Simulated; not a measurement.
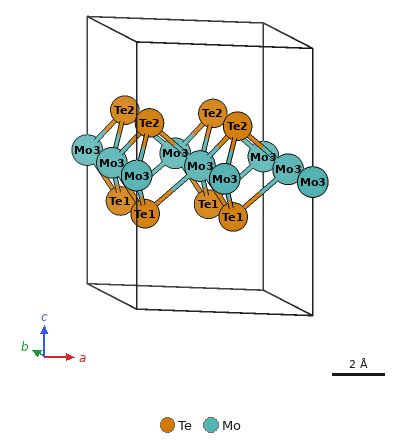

Fig. 1: The input geometry of the first run (ball-and-stick view of the 2 × 2 repeat of the cell, with the vacuum cut short, seen slightly off an axis; atoms are numbered from 1 in the order of the input). An atom can appear more than once, as a periodic image. Near neighbours in the periodic cell (some may lie outside the picture): Te has 3 Mo at 2.62 to 2.87 Å; Mo has 6 Te at 2.62 to 2.87 Å.

**Two runs on MoTe2**

System: MoTe2 (P1, 3 atoms in the cell).
Method of the first run: DFT LDA, scalar-relativistic, plane waves, PAW, no spin polarisation.

The structure derives from a Materials Project entry. Text and figures count atoms from 1; the logs count them from 0 in places.

## Input file, the first run
```yaml
crystal:
  lattice:
    - [3.560232814, 0.0, 0.0]
    - [-1.780116407, 3.0832520603, 0.0]
    - [0.0, 0.0, 17.52405782]
  atoms:
    - { symbol: Te, position: [0.2706770336, 0.6207990718, 0.89785545] }
    - { symbol: Te, position: [0.3333333333, 0.6666666667, 0.10214455] }
    - { symbol: Mo, position: [0.0, 0.0, 0.0] }
basis:
  ecutwfc: 420
kpoints:
  mp_grid: { grid: [12, 12, 2] }
hamiltonian:
  xc: lda
scf:
  occupations: { method: gaussian, width: 0.05 }
output:
  forces: true
  stress: true
  eigenvalues: true
  write_density: true
  write_potential: true
  elf: true
  volumetric_format: npy
```

Command:
```bash
dft run input.yaml --threads 2 --pin off --max-ram 5120MiB --backend cpu --events-out ev --progress --plain --runs-dir out
```

Hardware: 2 threads of Arm Neoverse V2, 24 GiB of memory available, shared host.

## Output, shortened to warnings, some set-up lines, iterations and results (the first run)
```
WARN: The output density's exchange-correlation potential varies sharply where the density is thin. Do not read a vacuum level from v_tot or v_xc, or from such a field of the output density. On a cell that repeats whose density bears no net charge and no dipole along the vacuum's axis use v_es (v_loc + v_h of the components); under efield.dipole_correction with no amplitude use v_es + v_field, …
Basis set: ecut = 420 eV, 3701 PW (Γ)
Symmetry: 1 space group operations
k-points: 148 of 288 (time reversal used)
Initial density: superposition of atomic densities (neutral atoms: chi_scale 0, normalization atom), corrected by the library's trained network
[...]
SCF iter   1: F=—  HF=-18497.786735 eV  |F-HF|=—  |Δ(HF+E_count)|=         —  Δρ=4.53e-3  dr2=1.85e-2  ethr=1.77e-3  ⟨swp⟩=9.8  Hψ=21462  notcnv=0
SCF iter   2: F=—  HF=-18497.785214 eV  |F-HF|=—  |Δ(HF+E_count)|=   1.52e-3  Δρ=2.39e-3  dr2=9.66e-3  ethr=4.01e-5  ⟨swp⟩=2.1  Hψ=7100  notcnv=0  defer=82
SCF iter   3: F=—  HF=-18497.786099 eV  |F-HF|=—  |Δ(HF+E_count)|=   8.85e-4  Δρ=1.68e-3  dr2=1.19e-2  ethr=2.10e-5  ⟨swp⟩=2.0  Hψ=5623  notcnv=0  defer=82
SCF iter   4: F=—  HF=-18497.784999 eV  |F-HF|=—  |Δ(HF+E_count)|=   1.10e-3  Δρ=2.15e-4  dr2=1.49e-4  ethr=2.10e-5  ⟨swp⟩=2.0  Hψ=4445  notcnv=0  defer=82
SCF iter   5: F=—  HF=-18497.785018 eV  |F-HF|=—  |Δ(HF+E_count)|=   1.86e-5  Δρ=1.05e-4  dr2=1.36e-4  ethr=3.24e-7  ⟨swp⟩=2.6  Hψ=5589  notcnv=0  defer=82
SCF iter   6: F=—  HF=-18497.785011 eV  |F-HF|=—  |Δ(HF+E_count)|=   7.31e-6  Δρ=3.85e-5  dr2=5.23e-6  ethr=2.95e-7  ⟨swp⟩=2.0  Hψ=4432  notcnv=0  defer=82
SCF iter   7: F=—  HF=-18497.785040 eV  |F-HF|=—  |Δ(HF+E_count)|=   2.90e-5  Δρ=1.57e-5  dr2=8.99e-7  ethr=1.14e-8  ⟨swp⟩=2.1  Hψ=5147  notcnv=0  defer=84
SCF iter   8: F=-18497.785040 eV  HF=-18497.785040 eV  |F-HF|=5.13e-8  |Δ(HF+E_count)|=   5.58e-7  Δρ=4.50e-6  dr2=7.65e-8  ethr=2.17e-10  ⟨swp⟩=15.8  Hψ=34509  notcnv=0
SCF 1 converged in 8 iterations: F = -18497.785040 eV  dr2 = 7.65e-8
WARN: The output density's exchange-correlation potential varies sharply where the density is thin. Do not read a vacuum level from v_tot or v_xc, or from such a field of the output density. On a cell that repeats whose density bears no net charge and no dipole along the vacuum's axis use v_es …
SCF converged after 8 iterations
Free energy (F): -18497.785040 eV
Harris-Foulkes:  -18497.785040 eV  (|F-HF|=5.13e-8)
Internal energy: -18497.785040 eV  (E = F + TS)
E sigma→0 (E₀):  -18497.785040 eV
Fermi energy:    2.038702 eV
--- Per-component energies (eV) ---
  E_band       = -1062.912783
  E_kinetic    = 806.086550
  E_local      = -27283.792790  (includes V_loc(G=0)·N_el)
  E_nonlocal   = -460.249417
[...]
```

The second run used a changed input.

## The two runs side by side

| quantity | the first run | the second run |
| --- | --- | --- |
| outcome | converged | converged |
| free energy per atom (eV) | −6165.9283 | −6165.9396 |
| gap on the mesh (eV) | 1.03 | 1.04 |
| pressure (GPa) | −1.56 | −1.62 |
| largest force (eV/Å) | 1.269 | 1.160 |
| SCF iterations | 8 | 8 |
| irreducible k-points | 148 | 148 |
| plane waves at Γ | 3701 | 3701 |
| wall time (shared host) | 33 s | 33 s |

What was changed in the input?

The change (lines with − go, lines with + come):
```diff
-    - { symbol: Te, position: [0.2706770336, 0.6207990718, 0.89785545] }
+    - { symbol: Te, position: [0.3834583731, 0.7033607425, 0.89785545] }
```

With the same functional and potentials, the second run lies 11.3 meV per atom lower. The largest force goes from 1.269 to 1.160 eV/Å. The number of SCF iterations is the same.

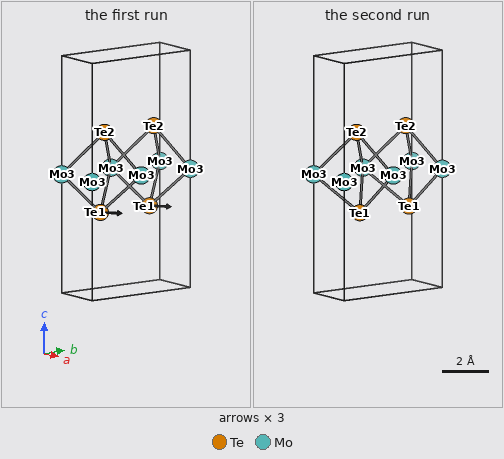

Fig. 2: The two input geometries at one scale (ball-and-stick view of the 1 × 2 repeat of the cell, with the vacuum cut short, seen slightly off an axis). The black arrows on the first give the shifts of the atoms relative to the cell, magnified 3 times. Te1 moves most: 0.36 Å. Mo stays in place. The cell stays as it was. Among the contacts that change: Te1–Mo3 2.875 → 2.611 Å.

## Output, shortened to warnings, some set-up lines, iterations and results (the second run)
```
WARN: The output density's exchange-correlation potential varies sharply where the density is thin. Do not read a vacuum level from v_tot or v_xc, or from such a field of the output density. On a cell that repeats whose density bears no net charge and no dipole along the vacuum's axis use v_es (v_loc + v_h of the components); under efield.dipole_correction with no amplitude use v_es + v_field, …
Basis set: ecut = 420 eV, 3701 PW (Γ)
Symmetry: 1 space group operations
k-points: 148 of 288 (time reversal used)
Initial density: superposition of atomic densities (neutral atoms: chi_scale 0, normalization atom), corrected by the library's trained network
[...]
SCF iter   1: F=—  HF=-18497.820454 eV  |F-HF|=—  |Δ(HF+E_count)|=         —  Δρ=4.54e-3  dr2=1.86e-2  ethr=1.77e-3  ⟨swp⟩=9.8  Hψ=21457  notcnv=0
SCF iter   2: F=—  HF=-18497.819116 eV  |F-HF|=—  |Δ(HF+E_count)|=   1.34e-3  Δρ=2.41e-3  dr2=1.01e-2  ethr=4.05e-5  ⟨swp⟩=2.1  Hψ=7107  notcnv=0  defer=82
SCF iter   3: F=—  HF=-18497.819905 eV  |F-HF|=—  |Δ(HF+E_count)|=   7.89e-4  Δρ=1.68e-3  dr2=1.14e-2  ethr=2.21e-5  ⟨swp⟩=2.0  Hψ=5615  notcnv=0  defer=82
SCF iter   4: F=—  HF=-18497.818897 eV  |F-HF|=—  |Δ(HF+E_count)|=   1.01e-3  Δρ=2.07e-4  dr2=1.13e-4  ethr=2.21e-5  ⟨swp⟩=2.0  Hψ=4329  notcnv=0  defer=82
SCF iter   5: F=—  HF=-18497.818918 eV  |F-HF|=—  |Δ(HF+E_count)|=   2.14e-5  Δρ=9.46e-5  dr2=1.23e-4  ethr=2.45e-7  ⟨swp⟩=3.5  Hψ=7765  notcnv=0  defer=82
SCF iter   6: F=—  HF=-18497.818911 eV  |F-HF|=—  |Δ(HF+E_count)|=   7.48e-6  Δρ=3.36e-5  dr2=5.67e-6  ethr=2.45e-7  ⟨swp⟩=2.0  Hψ=4429  notcnv=0  defer=82
SCF iter   7: F=—  HF=-18497.818942 eV  |F-HF|=—  |Δ(HF+E_count)|=   3.10e-5  Δρ=1.40e-5  dr2=7.34e-7  ethr=1.23e-8  ⟨swp⟩=2.0  Hψ=4919  notcnv=0  defer=86
SCF iter   8: F=-18497.818942 eV  HF=-18497.818942 eV  |F-HF|=3.90e-8  |Δ(HF+E_count)|=   4.51e-7  Δρ=3.93e-6  dr2=6.85e-8  ethr=2.17e-10  ⟨swp⟩=15.8  Hψ=33809  notcnv=0
SCF 1 converged in 8 iterations: F = -18497.818942 eV  dr2 = 6.85e-8
WARN: The output density's exchange-correlation potential varies sharply where the density is thin. Do not read a vacuum level from v_tot or v_xc, or from such a field of the output density. On a cell that repeats whose density bears no net charge and no dipole along the vacuum's axis use v_es …
SCF converged after 8 iterations
Free energy (F): -18497.818942 eV
Harris-Foulkes:  -18497.818942 eV  (|F-HF|=3.90e-8)
Internal energy: -18497.818942 eV  (E = F + TS)
E sigma→0 (E₀):  -18497.818942 eV
Fermi energy:    2.034409 eV
--- Per-component energies (eV) ---
  E_band       = -1062.870065
  E_kinetic    = 806.010710
  E_local      = -27282.897976  (includes V_loc(G=0)·N_el)
  E_nonlocal   = -460.275621
[...]
```

For both runs: Warnings: the exchange-correlation potential is rough where the density is thin.
